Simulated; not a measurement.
Single-point calculation, with input and output: MoSi₂

The run: single-point calculation of MoSi₂ (slab, 6 atoms in the cell). Method and program: DFT, PBE, plane waves, PAW, PAW set soft_1, no spin polarisation.

The structure derives from an entry of the Crystallography Open Database. Figures and captions count atoms from 1; the log counts them from 0 in places.

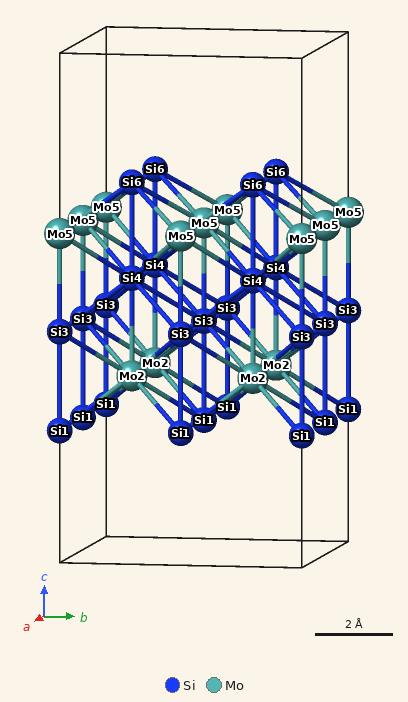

Fig. 1: The structure as given in the input (ball-and-stick view of the 2 × 2 repeat of the cell, with the vacuum cut short, seen slightly off an axis; atoms are numbered from 1 in the order of the input). Near neighbours in the crystal (not all of them lie inside the picture): Si has 4 Mo at 2.57 to 2.62 Å and 1 Si at 2.52 to 2.60 Å; Mo has 9 Si at 2.56 to 2.63 Å; Si has 5 Mo at 2.56 to 2.63 Å and 5 Si at 2.52 to 2.60 Å.

Input
```yaml
crystal:
  lattice:
    - [3.2169717285, 0.0, 0.0]
    - [0.0, 3.2169717285, 0.0]
    - [0.0, 0.0, 21.8787970046]
  atoms:
    - { symbol: Si, position: [0.0, 0.0, 0.1828254085] }
    - { symbol: Mo, position: [0.5, 0.5, 0.2421667772] }
    - { symbol: Si, position: [0.0, 0.0, 0.301508146] }
    - { symbol: Si, position: [0.5, 0.5, 0.3593659936] }
    - { symbol: Mo, position: [0.0, 0.0, 0.4192862006] }
    - { symbol: Si, position: [0.5, 0.5, 0.4743769505] }
kpoints:
  mp_grid: { grid: [8, 8, 1] }
hamiltonian:
  xc: pbe
  pseudopotentials: { kind: paw, paw: { folder: soft_1 } }
scf:
  occupations: { method: cold, width: 0.3 }
output:
  forces: true
  eigenvalues: true
efield:
  axis: 3
  dipole_correction: true
  ramp_width: 0.04
```

Run on 1 thread of Intel Xeon (Sapphire Rapids), 32 GiB of memory available, shared host.

Launched with:
```bash
dft run input.yaml --threads 1 --pin off --max-ram 3072MiB --backend cpu --events-out ev --progress --plain --runs-dir out
```

Log
```
Engine: dft, x86_64-unknown-linux-gnu
Pseudopotentials: kind: paw
Pseudopotential: Si, paw, valence charge 4, recommended cutoff 420 eV (normal), [file]
Pseudopotential: Mo, paw, valence charge 14, recommended cutoff 420 eV (normal), [file]
Functional definition: PBE
  parameter kappa = 0.804
  parameter beta = 0.06672455060314922
  exchange = pbe_x(kappa = kappa, mu = beta*pi^2/3)
  correlation = pbe_c(beta = beta)
Crystal: 6 atoms, lattice volume = 226.422 Å³
Basis set: ecut = 420 eV, 4441 PW (Γ), exchange–correlation on 48×48×300 points (8 copies of the dense FFT grid, shifted against one another)
Bands: 28, of which v1, the nominal top of the filled ones, is band 22 counted from 1 (21 counted from 0)
Symmetry: 8 space group operations
Space group: P4mm (ITA 99), of the structure as read, at distance tolerance 6.1e-5 Å
k-points: 15 of 64
Non-local potential: Si, projectors of the file, l = 0: 2, l = 1: 2, l = 2: 1
Non-local potential: Mo, projectors of the file, l = 0: 3, l = 1: 2, l = 2: 2, l = 3: 1
PAW form: soft (Blöchl's): semilocal exchange-correlation on the pseudo side does not see the compensation charge
PAW one-centre angular grid: Si, 110 points (default); XC on 64 Gauss nodes
PAW one-centre angular grid: Mo, 590 points (default); XC on 64 Gauss nodes
Initial density: superposition of atomic densities (neutral atoms: chi_scale 0, normalization atom)
Initial wavefunctions: pseudopotential atomic-orbital guess
Functional: x = pbe(κ = 0.804, μ = 0.2195149727645171), c = pbe(β = 0.06672455060314922)
SCF iter   1: F=—  HF=-12457.838202 eV  |F-HF|=—  |Δ(HF+E_count)|=         —  Δρ=4.63e-2  dr2=1.32e1  ethr=3.10e-3  p=-0.000 e·Å  D=-4.02e-7 V/Å  ΔV_dip=0.00 eV  dr2_dipole=9.82e-3  V_vac-E_F(+/−)=6.52/6.52 eV  ⟨swp⟩=10.0  Hψ=2769  notcnv=0
efield: sawtooth ramp at fractional position 0.8086 (placed from the atoms, in the widest stretch of the axis that holds none; the zero of the levels goes with the place), width 0.0400; the density the first Hamiltonian is built on has a dipole p = -0.000 e·Å; the dipole correction subtracts the counter field D = -4.02e-7 V/Å, which shifts the + side's vacuum level by +0.00 eV against the − side's; the planar-averaged density in the ramp window peaks in size at 2.0e-6 e/Å³
preconditioner: auto → LDOS  [metal: Δε(μ)=0.083 eV  Ē_g=6.750 eV  σ=0.300 eV  W_gap=0.19  n_scr=34 (ndim 8)  ℏωp=13.1 eV  f_vac=0.527  D(μ)=2.58/eV (n_scr^D=10)  β→1.0]
SCF iter   2: F=—  HF=-12456.963661 eV  |F-HF|=—  |Δ(HF+E_count)|=   8.75e-1  S|Δr|=    0.00e0  Δρ=4.58e-2  dr2=7.66e0  ethr=3.10e-3  p=0.008 e·Å  D=6.58e-3 V/Å  ΔV_dip=-0.14 eV  dr2_dipole=4.01e-3  V_vac-E_F(+/−)=4.47/4.61 eV  ⟨swp⟩=4.3  Hψ=1248  notcnv=0  defer=1
SCF iter   3: F=—  HF=-12455.393916 eV  |F-HF|=—  |Δ(HF+E_count)|=    1.57e0  S|Δr|=    0.00e0  Δρ=5.54e-3  dr2=1.23e-1  ethr=3.10e-3  p=0.004 e·Å  D=3.02e-3 V/Å  ΔV_dip=-0.07 eV  dr2_dipole=2.12e-4  V_vac-E_F(+/−)=4.91/4.97 eV  ⟨swp⟩=3.1  Hψ=1021  notcnv=0  defer=4
SCF iter   4: F=—  HF=-12455.360044 eV  |F-HF|=—  |Δ(HF+E_count)|=   3.39e-2  S|Δr|=    0.00e0  Δρ=1.32e-3  dr2=1.34e-2  ethr=2.80e-4  p=0.003 e·Å  D=2.79e-3 V/Å  ΔV_dip=-0.06 eV  dr2_dipole=1.65e-4  V_vac-E_F(+/−)=4.60/4.67 eV  ⟨swp⟩=3.5  Hψ=935  notcnv=0  defer=4
SCF iter   5: F=—  HF=-12455.360068 eV  |F-HF|=—  |Δ(HF+E_count)|=   2.42e-5  S|Δr|=    0.00e0  Δρ=5.61e-4  dr2=2.55e-3  ethr=3.04e-5  p=0.004 e·Å  D=2.91e-3 V/Å  ΔV_dip=-0.06 eV  dr2_dipole=1.47e-5  V_vac-E_F(+/−)=4.50/4.57 eV  ⟨swp⟩=2.3  Hψ=651  notcnv=0  defer=4
SCF iter   6: F=—  HF=-12455.359889 eV  |F-HF|=—  |Δ(HF+E_count)|=   1.80e-4  S|Δr|=    0.00e0  Δρ=1.88e-4  dr2=1.27e-4  ethr=5.80e-6  p=0.004 e·Å  D=2.87e-3 V/Å  ΔV_dip=-0.06 eV  dr2_dipole=8.09e-8  V_vac-E_F(+/−)=4.45/4.51 eV  ⟨swp⟩=2.1  Hψ=618  notcnv=0  defer=4
SCF iter   7: F=—  HF=-12455.359897 eV  |F-HF|=—  |Δ(HF+E_count)|=   8.35e-6  S|Δr|=    0.00e0  Δρ=6.71e-5  dr2=2.21e-5  ethr=2.89e-7  p=0.004 e·Å  D=2.90e-3 V/Å  ΔV_dip=-0.06 eV  dr2_dipole=1.90e-7  V_vac-E_F(+/−)=4.43/4.49 eV  ⟨swp⟩=2.8  Hψ=814  notcnv=0  defer=4
SCF iter   8: F=—  HF=-12455.359968 eV  |F-HF|=—  |Δ(HF+E_count)|=   7.11e-5  S|Δr|=    0.00e0  Δρ=2.08e-5  dr2=1.62e-6  ethr=5.01e-8  p=0.004 e·Å  D=2.93e-3 V/Å  ΔV_dip=-0.06 eV  dr2_dipole=6.84e-8  V_vac-E_F(+/−)=4.42/4.48 eV  ⟨swp⟩=2.2  Hψ=621  notcnv=0  defer=4
SCF iter   9: F=—  HF=-12455.359969 eV  |F-HF|=—  |Δ(HF+E_count)|=   6.32e-7  S|Δr|=    0.00e0  Δρ=4.57e-6  dr2=1.09e-7  ethr=3.69e-9  p=0.004 e·Å  D=2.95e-3 V/Å  ΔV_dip=-0.06 eV  dr2_dipole=5.08e-9  V_vac-E_F(+/−)=4.42/4.48 eV  ⟨swp⟩=2.9  Hψ=911  notcnv=0  defer=4
SCF iter  10: F=-12455.359969 eV  HF=-12455.359969 eV  |F-HF|=1.48e-8  |Δ(HF+E_count)|=   9.71e-8  S|Δr|=    0.00e0  Δρ=1.77e-6  dr2=1.88e-8  ethr=2.27e-10  p=0.004 e·Å  D=2.95e-3 V/Å  ΔV_dip=-0.06 eV  dr2_dipole=2.63e-9  V_vac-E_F(+/−)=4.42/4.48 eV  ⟨swp⟩=11.1  Hψ=2402  notcnv=0
SCF 1 converged in 10 iterations: F = -12455.359969 eV  dr2 = 1.88e-8
  greatest PAW one-centre occupation: 0.999 electrons in one spin orbital (limit 2), on the Mo atom at site 4 (counted from 0), in its partial waves of l = 0
```

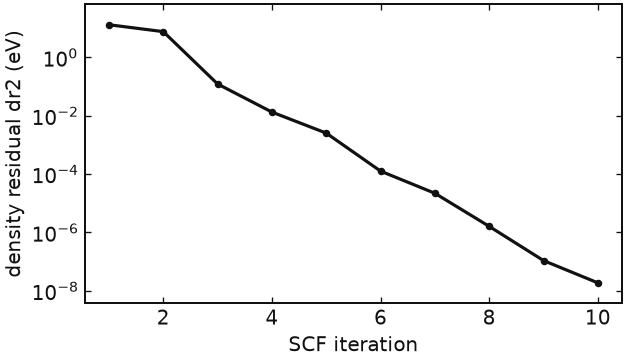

Fig. 2: Convergence of the self-consistent field: density residual dr2 against the SCF iteration. The residual falls at every step.

```
SCF converged after 10 iterations
Stability not checked: this state was not tested for a lower state beside it, because cold or Methfessel-Paxton smearing, or corrected tetrahedra, fill the levels in a way that the test cannot read (fill_not_monotonic; see scf.lower_state_search)
Free energy (F): -12455.359969 eV
Harris-Foulkes:  -12455.359969 eV  (|F-HF|=1.48e-8)
Internal energy: -12455.376956 eV  (E = F + TS)
E sigma→0 (E₀):  -12455.365631 eV
Entropy (-TS):   0.016987 eV (2.831 meV/atom)
Fermi energy:    2.802533 eV
Step filling:    the computed levels leave a gap of 0.0499 eV = 0.2 smearing widths at the electron count; against every level under it full and every level over it empty, smearing changes F+E_penalty+E_count by +13.308 meV and its σ→0 estimate by +7.646 meV
Dipole field:    D = 0.002884 V/Å  (p = 0.003609 e·Å, saw-weighted, corrected)
Work function:   Φ+ = 4.4200 eV   Φ− = 4.4830 eV
Levels:          The Fermi level and band energies are counted from a zero that moves with the ramp; work functions are not
--- Per-component energies (eV) ---
  E_band       = -654.959168
  E_kinetic    = 1014.537326
  E_local      = -29380.608789  (includes V_loc(G=0)·N_el)
  E_nonlocal   = 387.842489
  E_hartree    = 14141.691140
  E_xc         = -581.312557
  E_vxc        = -634.467273  (∫ρ·V_xc dr)
  E_paw        = -8469.616991  (= ΣΔE_a)
  E_vpaw       = -325.648813  (= ΣTr[D̂ρ^β])
  E_aug_tail   = 0.000267  (compensation charges beyond the density's cutoff)
  E_efield     = 0.000005  (sawtooth field / dipole correction)
  E_vefield    = -0.004671  (∫n·V_field dr)
  E_ewald      = 10432.090155
  E_smearing   = 0.016987  (= −TS)
  E_closure    = -0.000000  (closes the sum)
  Σ components = -12455.359969   (vs F -12455.359969, Δ=0.00e0)
--- Forces (eV/Å), atoms counted from 1 ---
  atom   1  Si     0.00000000     0.00000000     0.58740377
  atom   2  Mo     0.00000000     0.00000000    -0.29847080
  atom   3  Si     0.00000000     0.00000000    -0.34817892
  atom   4  Si     0.00000000     0.00000000     0.03112254
  atom   5  Mo     0.00000000     0.00000000     0.02408872
  atom   6  Si    -0.00000000     0.00000000     0.00404377
  max |Σ_I F_I| component: 9.09e-6 eV/Å
--- Band table (eV; the first three rows and the last of 15) ---
  k-point 0: bands = ["-57.7690", "-57.7422", "-31.8945", "-31.8785", "-31.8569", "-31.8569", "-31.8065", "-31.8065", "-9.9283", "-7.7172", "-6.2881", "-3.2866", "-2.0605", "-0.4077", "-0.0967", "0.7360", "0.7360", "1.0787", "2.1636", "2.1636", "3.2697", "3.4527", "3.5721", "3.9343", "3.9343", "4.3453", "5.7379", "5.7379"]
  k-point 1: bands = ["-57.7665", "-57.7398", "-31.8936", "-31.8898", "-31.8746", "-31.8533", "-31.8423", "-31.8031", "-9.7008", "-7.4727", "-6.1247", "-3.2736", "-1.8821", "-0.7912", "-0.1291", "0.3791", "0.8452", "0.9579", "1.8380", "2.1795", "2.4542", "2.6602", "3.5028", "4.0488", "4.3633", "4.9007", "5.0644", "6.6894"]
  k-point 2: bands = ["-57.7604", "-57.7338", "-31.9809", "-31.9280", "-31.8780", "-31.8654", "-31.8447", "-31.7947", "-9.0393", "-6.7915", "-5.6714", "-3.6172", "-1.8602", "-1.4031", "-0.5667", "0.0652", "0.8652", "0.9397", "1.3138", "1.4277", "1.8168", "2.5364", "3.4819", "3.7362", "4.4036", "4.6056", "5.9499", "6.2144"]
  k-point 14: bands = ["-57.7351", "-57.7089", "-32.0635", "-32.0635", "-32.0097", "-32.0097", "-31.8348", "-31.8270", "-6.2015", "-5.8928", "-3.3915", "-3.3915", "-2.2666", "-2.2295", "-0.8409", "-0.8409", "-0.4256", "-0.4256", "0.9758", "1.0548", "1.2485", "1.2485", "3.9350", "3.9456", "5.1883", "5.2671", "6.7817", "6.7817"]
```

Results in brief

```json
{"quantity": "outcome", "value": "converged"}
{"quantity": "electrons treated", "value": "44"}
{"quantity": "free energy", "value": "−12455.3600 eV"}
{"quantity": "Fermi energy", "value": "2.803 eV"}
{"quantity": "gap on the k-point mesh", "value": "none (metallic)"}
{"quantity": "largest force (length of the vector)", "value": "0.587 eV/Å"}
{"quantity": "wall time", "value": "6.5 s"}
{"quantity": "peak memory", "value": "0.45 GiB"}
```

Notes

Settings noted for this run: scf.occupations.method set to cold (from gaussian); scf.occupations.width set to 0.3 (from 0.1); basis.ecutwfc removed. These settings are looser than, or depart from, a standard set-up, so the numbers are not reference values for this system.
